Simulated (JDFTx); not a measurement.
**Geometry relaxation of BaF$_{2}$ (part 1 of 3)**

- system: BaF$_{2}$ (P6₃/mmc, 6 atoms in the cell)
- method: Kohn-Sham DFT of a periodic cell, LDA, PseudoDojo-SR-LDA-0.4.1-standard, no spin polarisation (JDFTx 1.7.0 (patched build))

The structure derives from a Materials Project entry.

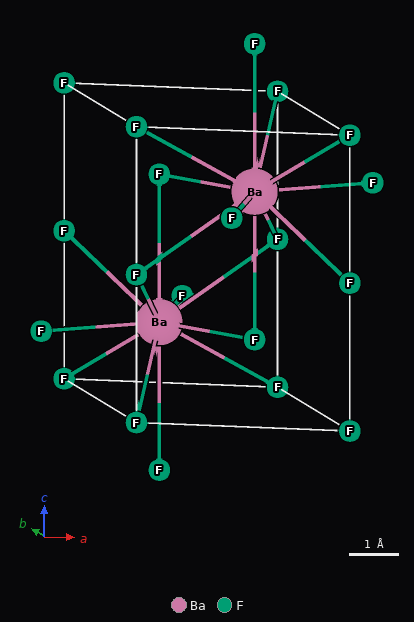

Figure 1. The starting structure (ball-and-stick view of the cell of the calculation, seen slightly off an axis; bonded neighbours outside the cell are drawn too). An atom can appear more than once, as a periodic image.

## Results in brief

- outcome: converged
- space group (tolerance 0.01 Å): P6₃/mmc (194)
- electrons treated: 48
- free energy: −4034.1869 eV
- gap on the k-point mesh: 6.06 eV
- pressure: 0.01 GPa
- final volume: 93.71 Å³
- largest force (length of the vector) at the end: under 0.001 eV/Å
- final cell: a = 4.324 Å, b = 4.324 Å, c = 5.787 Å, α = 90.00°, β = 90.00°, γ = 120.00°
- hardware: 2 threads of Arm Neoverse V2, 24 GiB of memory available, shared host
- wall time: 6.3 min (CPU time 12 min)
- peak memory: 0.26 GiB

## Remarks

Points of doubt noted for this run: coarse mesh.

## The input
```
lattice \
    8.4194677590    -4.2097338795     0.0000000000 \
    0.0000000000     7.2914729658     0.0000000000 \
    0.0000000000     0.0000000000    11.7478037072
coords-type Cartesian
ion Ba     4.2097338799     2.4304909883     8.8108527804 1
ion Ba    -0.0000000004     4.8609819774     2.9369509268 1
ion F     -0.0000000004     4.8609819774     8.8108527804 1
ion F      4.2097338799     2.4304909883     2.9369509268 1
ion F      0.0000000000     0.0000000000     0.0000000000 1
ion F      0.0000000000     0.0000000000     5.8739018536 1

ion-species pseudo/Ba.upf
ion-species pseudo/F.upf
elec-cutoff 42 336
elec-ex-corr lda-PW
kpoint-folding 5 5 3
elec-smearing Fermi 0.0018374661
elec-n-bands 32
electronic-SCF nIterations 100 energyDiffThreshold 1e-09
electronic-minimize nIterations 30 energyDiffThreshold 1e-7
forces-output-coords Cartesian
lattice-minimize nIterations 40 energyDiffThreshold 1e-6

dump-name run.$VAR
dump End Ecomponents EigStats BandEigs Kpoints Forces Stress
```

Launched with:
```bash
jdftx -c 2 -i BaF2.in -o BaF2.out
```

## What the program printed
```
*************** JDFTx 1.7.0 (patched build) ***************

Input parsed successfully to the following command list (including defaults):
[... the input with its defaults ...]

---------- Setting up symmetries ----------

Found 24 point-group symmetries of the bravais lattice
Found 24 space-group symmetries with basis
Applied RMS atom displacement 3.85861e-10 bohrs to make symmetries exact.

---------- Initializing the Grid ----------
R =
[      8.41947     -4.20973            0  ]
[            0      7.29147            0  ]
[            0            0      11.7478  ]
unit cell volume = 721.201
G =
[   0.746269   0.430858         -0  ]
[          0   0.861717          0  ]
[          0         -0   0.534839  ]
Minimum fftbox size, Smin = [  72  72  100  ]
Chosen fftbox size, S = [  72  72  100  ]

---------- Initializing tighter grid for wavefunction operations ----------
R =
[      8.41947     -4.20973            0  ]
[            0      7.29147            0  ]
[            0            0      11.7478  ]
unit cell volume = 721.201
G =
[   0.746269   0.430858         -0  ]
[          0   0.861717          0  ]
[          0         -0   0.534839  ]
Minimum fftbox size, Smin = [  52  52  72  ]
Chosen fftbox size, S = [  54  54  72  ]

---------- Exchange Correlation functional ----------
Initalized Slater LDA exchange.
Initalized Perdew-Wang LDA correlation.

---------- Setting up pseudopotentials ----------
Width of ionic core gaussian charges (only for fluid interactions / plotting) set to 0

Reading pseudopotential file 'pseudo/Ba.upf':
  'Ba' pseudopotential, 'SLA  PW   NOGX NOGC' functional
  Generated using ONCVPSP code by D. R. Hamann
  10 valence electrons, 3 orbitals, 6 projectors, 1001 radial grid points, with lMax = 2
    5S    l: 0   occupation:  2.0   eigenvalue: -1.242308
    5P    l: 1   occupation:  6.0   eigenvalue: -0.691075
    6S    l: 0   occupation:  2.0   eigenvalue: -0.123018
  Core radius for overlap checks: 2.08 bohrs.

Reading pseudopotential file 'pseudo/F.upf':
  'F' pseudopotential, 'SLA  PW   NOGX NOGC' functional
  Generated using ONCVPSP code by D. R. Hamann
  7 valence electrons, 2 orbitals, 5 projectors, 824 radial grid points, with lMax = 2
    2S    l: 0   occupation:  2.0   eigenvalue: -1.089583
    2P    l: 1   occupation:  5.0   eigenvalue: -0.415093
  Core radius for overlap checks: 1.56 bohrs.

Initialized 2 species with 6 total atoms.

Folded 1 k-points by 5x5x3 to 75 k-points.

---------- Setting up k-points, bands, fillings ----------
Reduced to 10 k-points under symmetry.
Computing the number of bands and number of electrons
Calculating initial fillings.
nElectrons:  48.000000   nBands: 32   nStates: 10

----- Setting up reduced wavefunction bases (one per k-point) -----
average nbasis = 9374.093 , ideal nbasis = 9376.149

---------- Setting up ewald sum ----------
Optimum gaussian width for ewald sums = 2.654017 bohr.
Real space sum over 1089 unit cells with max indices [  5  5  4  ]
Reciprocal space sum over 2873 terms with max indices [  6  6  8  ]

---------- Allocating electronic variables ----------
Initializing wave functions:  linear combination of atomic orbitals
Note: number of bands (32) exceeds available atomic orbitals (26)
Ba pseudo-atom occupations:   s ( 2 2 )  p ( 6 )
F pseudo-atom occupations:   s ( 2 )  p ( 5 )
	FillingsUpdate:  mu: +0.445007129  nElectrons: 48.000000
LCAOMinimize: Iter:   0  F: -147.7264977643775410  |grad|_K:  7.096e-03  alpha:  1.000e+00
	FillingsUpdate:  mu: +0.396213997  nElectrons: 48.000000
LCAOMinimize: Iter:   1  F: -147.9193270370186895  |grad|_K:  1.681e-03  alpha:  5.017e-01  linmin: -3.361e-01  cgtest:  7.541e-01
LCAOMinimize: Encountered beta<0, resetting CG.
[... 10 lines of inner loops ...]
LCAOMinimize: Iter:   5  F: -147.9275611129517074  |grad|_K:  9.937e-07  alpha:  9.646e-01  linmin:  1.497e-03  cgtest: -2.242e-02
	FillingsUpdate:  mu: +0.390557890  nElectrons: 48.000000
LCAOMinimize: Iter:   6  F: -147.9275611151346652  |grad|_K:  8.939e-08  alpha:  4.325e-01  linmin: -1.200e-04  cgtest:  2.071e-02
LCAOMinimize: Converged (|Delta F|<1.000000e-06 for 2 iters).

--------- Lattice Minimization ---------

-------- Electronic minimization -----------
Will mix electronic density at each iteration.
	FillingsUpdate:  mu: +0.390557890  nElectrons: 48.000000
	FillingsUpdate:  mu: +0.338832879  nElectrons: 48.000000
SCF: Cycle:  0   F: -147.812091044980519   dF: +1.155e-01   |Residual|: 6.554e-01   |deigs|: 1.418e-01
	FillingsUpdate:  mu: +0.300000000  nElectrons: 48.000000
SCF: Cycle:  1   F: -148.230107823556978   dF: -4.180e-01   |Residual|: 1.365e-01   |deigs|: 8.127e-02
	FillingsUpdate:  mu: +0.300000000  nElectrons: 48.000000
SCF: Cycle:  2   F: -148.240887233858018   dF: -1.078e-02   |Residual|: 4.166e-02   |deigs|: 1.214e-02
	FillingsUpdate:  mu: +0.300000000  nElectrons: 48.000000
SCF: Cycle:  3   F: -148.241032873408983   dF: -1.456e-04   |Residual|: 3.026e-02   |deigs|: 5.585e-03
	FillingsUpdate:  mu: +0.300000000  nElectrons: 48.000000
SCF: Cycle:  4   F: -148.241738689697343   dF: -7.058e-04   |Residual|: 1.066e-02   |deigs|: 2.449e-03
	FillingsUpdate:  mu: +0.300000000  nElectrons: 48.000000
SCF: Cycle:  5   F: -148.241838909037824   dF: -1.002e-04   |Residual|: 2.156e-03   |deigs|: 7.588e-04
	FillingsUpdate:  mu: +0.300000000  nElectrons: 48.000000
SCF: Cycle:  6   F: -148.241842569924671   dF: -3.661e-06   |Residual|: 1.405e-03   |deigs|: 2.837e-04
	FillingsUpdate:  mu: +0.300000000  nElectrons: 48.000000
SCF: Cycle:  7   F: -148.241843631317010   dF: -1.061e-06   |Residual|: 9.461e-04   |deigs|: 7.724e-05
	FillingsUpdate:  mu: +0.300000000  nElectrons: 48.000000
SCF: Cycle:  8   F: -148.241844314575928   dF: -6.833e-07   |Residual|: 1.739e-04   |deigs|: 8.812e-05
	FillingsUpdate:  mu: +0.300000000  nElectrons: 48.000000
SCF: Cycle:  9   F: -148.241844361595042   dF: -4.702e-08   |Residual|: 3.647e-05   |deigs|: 2.314e-05
	FillingsUpdate:  mu: +0.300000000  nElectrons: 48.000000
SCF: Cycle: 10   F: -148.241844364645061   dF: -3.050e-09   |Residual|: 8.212e-05   |deigs|: 1.251e-05
	FillingsUpdate:  mu: +0.300000000  nElectrons: 48.000000
SCF: Cycle: 11   F: -148.241844368886632   dF: -4.242e-09   |Residual|: 3.764e-05   |deigs|: 1.691e-05
	FillingsUpdate:  mu: +0.300000000  nElectrons: 48.000000
SCF: Cycle: 12   F: -148.241844370202045   dF: -1.315e-09   |Residual|: 2.462e-06   |deigs|: 1.132e-05
	FillingsUpdate:  mu: +0.300000000  nElectrons: 48.000000
SCF: Cycle: 13   F: -148.241844370306353   dF: -1.043e-10   |Residual|: 1.978e-06   |deigs|: 7.520e-06
	FillingsUpdate:  mu: +0.300000000  nElectrons: 48.000000
SCF: Cycle: 14   F: -148.241844370333979   dF: -2.763e-11   |Residual|: 1.379e-06   |deigs|: 6.284e-06
SCF: Converged (|Delta E|<1.000000e-09 for 2 iters).

Setting wave functions to eigenvectors of Hamiltonian
# Lattice vectors:
R =
[      8.41947     -4.20973            0  ]
[            0      7.29147            0  ]
[            0            0      11.7478  ]
unit cell volume = 721.201

# Strain tensor in Cartesian coordinates:
[            0            0            0  ]
[            0            0            0  ]
[            0            0            0  ]

# Stress tensor in Cartesian coordinates [Eh/a0^3]:
[  0.000275482            0            0  ]
[            0  0.000275482            0  ]
[            0            0  0.000195236  ]

# Ionic positions in cartesian coordinates:
ion Ba   4.209733879500000   2.430490988566667   8.810852780400001 1
ion Ba  -0.000000000000001   4.860981977166666   2.936950926800000 1
ion F  -0.000000000000001   4.860981977166666   8.810852780400001 1
ion F   4.209733879500000   2.430490988566667   2.936950926800000 1
ion F  -0.000000000000000  -0.000000000033333   0.000000000000001 1
ion F  -0.000000000000000  -0.000000000033333   5.873901853600000 1

# Forces in Cartesian coordinates:
force Ba  -0.000000000000000  -0.000000000000000   0.000000000000000 1
force Ba  -0.000000000000000  -0.000000000000000   0.000000000000000 1
force F   0.000000000000000   0.000000000000000   0.000000000000000 1
force F  -0.000000000000000  -0.000000000000000   0.000000000000000 1
force F  -0.000000000000000  -0.000000000000000   0.000000000000000 1
force F   0.000000000000000  -0.000000000000000  -0.000000000000000 1

# Energy components:
   Eewald =     -113.4760442884616083
       EH =       35.9887192428134171
     Eloc =     -116.2762041219275915
      Enl =       -3.7837641923765402
      Exc =      -35.0001586425739077
 Exc_core =        6.8947491085502604
       KE =       77.4108585236419486
-------------------------------------
     Etot =     -148.2418443703339790

LatticeMinimize: Iter:   0  F: -148.241844370333979  |grad|_K:  3.505e-02

#--- Lowdin population analysis ---
# oxidation-state Ba +1.764 +1.764
# oxidation-state F -0.768 -0.768 -0.763 -0.763

-------- Electronic minimization -----------
Will mix electronic density at each iteration.
	FillingsUpdate:  mu: +0.300000000  nElectrons: 48.000000
	FillingsUpdate:  mu: +0.300000000  nElectrons: 48.000000
SCF: Cycle:  0   F: -148.243001945555818   dF: -1.668e-05   |Residual|: 6.812e-03   |deigs|: 4.801e-05
	FillingsUpdate:  mu: +0.300000000  nElectrons: 48.000000
SCF: Cycle:  1   F: -148.243040265590253   dF: -3.832e-05   |Residual|: 7.131e-04   |deigs|: 8.222e-04
	FillingsUpdate:  mu: +0.300000000  nElectrons: 48.000000
SCF: Cycle:  2   F: -148.243041328903416   dF: -1.063e-06   |Residual|: 2.702e-04   |deigs|: 4.962e-05
	FillingsUpdate:  mu: +0.300000000  nElectrons: 48.000000
SCF: Cycle:  3   F: -148.243041436214185   dF: -1.073e-07   |Residual|: 1.418e-04   |deigs|: 2.796e-05
	FillingsUpdate:  mu: +0.300000000  nElectrons: 48.000000
SCF: Cycle:  4   F: -148.243041458918043   dF: -2.270e-08   |Residual|: 2.909e-05   |deigs|: 1.882e-05
	FillingsUpdate:  mu: +0.300000000  nElectrons: 48.000000
SCF: Cycle:  5   F: -148.243041463519944   dF: -4.602e-09   |Residual|: 1.226e-05   |deigs|: 5.361e-06
	FillingsUpdate:  mu: +0.300000000  nElectrons: 48.000000
SCF: Cycle:  6   F: -148.243041464526442   dF: -1.006e-09   |Residual|: 1.342e-05   |deigs|: 3.114e-06
	FillingsUpdate:  mu: +0.300000000  nElectrons: 48.000000
SCF: Cycle:  7   F: -148.243041464967604   dF: -4.412e-10   |Residual|: 2.850e-06   |deigs|: 4.093e-06
	FillingsUpdate:  mu: +0.300000000  nElectrons: 48.000000
SCF: Cycle:  8   F: -148.243041465047355   dF: -7.975e-11   |Residual|: 1.903e-06   |deigs|: 2.865e-06
SCF: Converged (|Delta E|<1.000000e-09 for 2 iters).

Setting wave functions to eigenvectors of Hamiltonian
LatticeMinimize: 	Wolfe criterion not satisfied: alpha: 1  (E-E0)/|gdotd0|: -0.974691  gdotd/gdotd0: 0.946904 (taking cubic step)

-------- Electronic minimization -----------
Will mix electronic density at each iteration.
	FillingsUpdate:  mu: +0.300000000  nElectrons: 48.000000
	FillingsUpdate:  mu: +0.300000000  nElectrons: 48.000000
SCF: Cycle:  0   F: -148.245084047045509   dF: -7.243e-05   |Residual|: 1.360e-02   |deigs|: 1.819e-04
	FillingsUpdate:  mu: +0.300000000  nElectrons: 48.000000
SCF: Cycle:  1   F: -148.245237755855555   dF: -1.537e-04   |Residual|: 1.466e-03   |deigs|: 1.631e-03
	FillingsUpdate:  mu: +0.300000000  nElectrons: 48.000000
SCF: Cycle:  2   F: -148.245239187981667   dF: -1.432e-06   |Residual|: 6.039e-04   |deigs|: 1.250e-04
	FillingsUpdate:  mu: +0.300000000  nElectrons: 48.000000
SCF: Cycle:  3   F: -148.245239403296864   dF: -2.153e-07   |Residual|: 1.513e-04   |deigs|: 7.310e-05
	FillingsUpdate:  mu: +0.300000000  nElectrons: 48.000000
SCF: Cycle:  4   F: -148.245239459206516   dF: -5.591e-08   |Residual|: 5.481e-05   |deigs|: 3.384e-05
	FillingsUpdate:  mu: +0.300000000  nElectrons: 48.000000
SCF: Cycle:  5   F: -148.245239464657971   dF: -5.451e-09   |Residual|: 1.375e-05   |deigs|: 4.305e-06
	FillingsUpdate:  mu: +0.300000000  nElectrons: 48.000000
SCF: Cycle:  6   F: -148.245239466040147   dF: -1.382e-09   |Residual|: 8.783e-06   |deigs|: 3.579e-06
	FillingsUpdate:  mu: +0.300000000  nElectrons: 48.000000
SCF: Cycle:  7   F: -148.245239466435464   dF: -3.953e-10   |Residual|: 7.508e-06   |deigs|: 3.308e-06
	FillingsUpdate:  mu: +0.300000000  nElectrons: 48.000000
SCF: Cycle:  8   F: -148.245239466568819   dF: -1.334e-10   |Residual|: 1.034e-06   |deigs|: 2.699e-06
SCF: Converged (|Delta E|<1.000000e-09 for 2 iters).

Setting wave functions to eigenvectors of Hamiltonian
# Lattice vectors:
R =
[      8.35717     -4.17859            0  ]
[            0      7.23752            0  ]
[            0            0      11.6862  ]
unit cell volume = 706.84

# Strain tensor in Cartesian coordinates:
[  -0.00739919            0            0  ]
[            0  -0.00739919            0  ]
[            0            0  -0.00524637  ]

# Stress tensor in Cartesian coordinates [Eh/a0^3]:
[  0.000231439            0            0  ]
[            0  0.000231439            0  ]
[            0            0  0.000178279  ]

# Ionic positions in cartesian coordinates:
ion Ba   4.178585265603311   2.412507327947579   8.764627756355715 1
ion Ba  -0.000000000000000   4.825014655928245   2.921542585451905 1
ion F  -0.000000000000000   4.825014655928245   8.764627756355715 1
ion F   4.178585265603311   2.412507327947579   2.921542585451905 1
ion F  -0.000000000000000  -0.000000000033087   0.000000000000001 1
ion F  -0.000000000000000  -0.000000000033087   5.843085170903810 1

# Forces in Cartesian coordinates:
force Ba  -0.000000000000000   0.000000000000000   0.000000000000000 1
force Ba  -0.000000000000000   0.000000000000000   0.000000000000000 1
force F   0.000000000000000   0.000000000000000   0.000000000000000 1
force F   0.000000000000000  -0.000000000000000  -0.000000000000000 1
force F  -0.000000000000000  -0.000000000000000   0.000000000000000 1
force F   0.000000000000000  -0.000000000000000  -0.000000000000000 1

# Energy components:
   Eewald =     -114.2266423350963578
       EH =       35.6295281156943346
     Eloc =     -115.2072159377848664
      Enl =       -3.7885216614661541
      Exc =      -35.0242914972805934
 Exc_core =        6.8947492093437592
       KE =       77.4771546400210269
-------------------------------------
     Etot =     -148.2452394665688189

LatticeMinimize: Iter:   1  F: -148.245239466568819  |grad|_K:  2.938e-02  alpha:  3.000e+00  linmin: -9.994e-01

#--- Lowdin population analysis ---
# oxidation-state Ba +1.765 +1.765
# oxidation-state F -0.768 -0.768 -0.763 -0.763
```
